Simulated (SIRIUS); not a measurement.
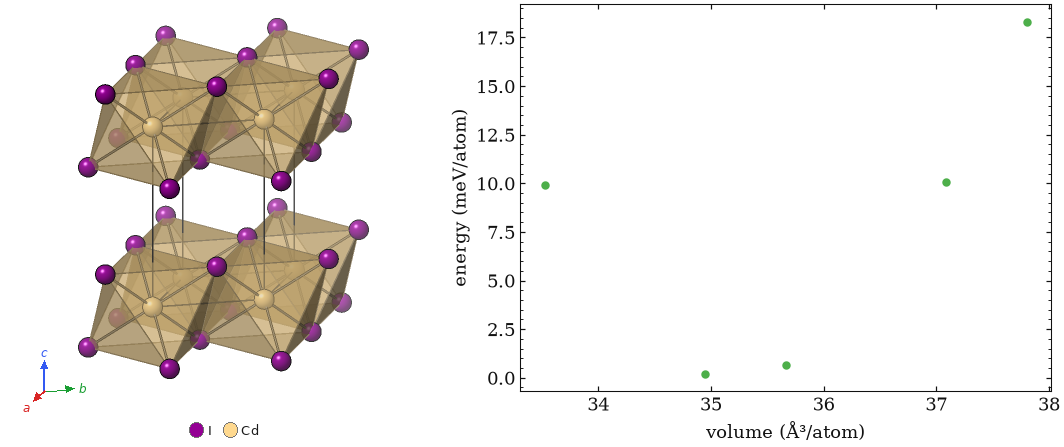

The figure shows the energy against volume for CdI₂, space group P-3m1 (No. 164). The conventional cell is drawn beside the plot.

Cell as given: a = 4.244 Å, b = 4.244 Å, c = 6.859 Å, α = 90.00°, β = 90.00°, γ = 120.00°; 3 atoms.

How it was computed, with SIRIUS 7.12.0: all-electron LAPW DFT, no spin polarisation; energies at scaled volumes of the given cell, shape and fractions fixed, counted from the fit's minimum, third-order Birch-Murnaghan fit. Level: PBEsol.

k mesh 7×7×4; occupations Fermi–Dirac; smearing width 0.05 eV; potentials all electron FP LAPW; program settings basis apw+lo standard, gk cutoff 3.31 1/bohr, pw cutoff 20 1/bohr.

The points at volume 34.24 Å³/atom and 36.38 Å³/atom are left out of the plot. What values does the calculation give there?

```csv
volume (Å³/atom),energy (meV/atom)
34.24,3.19
36.38,3.88
```

Keep in mind: the atomic fractions, and in a volume scan the shape, are frozen while scaling, which makes layered, chain and framework solids too stiff.

Time and hardware: a run of the PBEsol equation of state behind this (3 atoms in its input) needed 15 min of wall time on one thread of Arm Neoverse V2. The host was shared, so the time is rough.
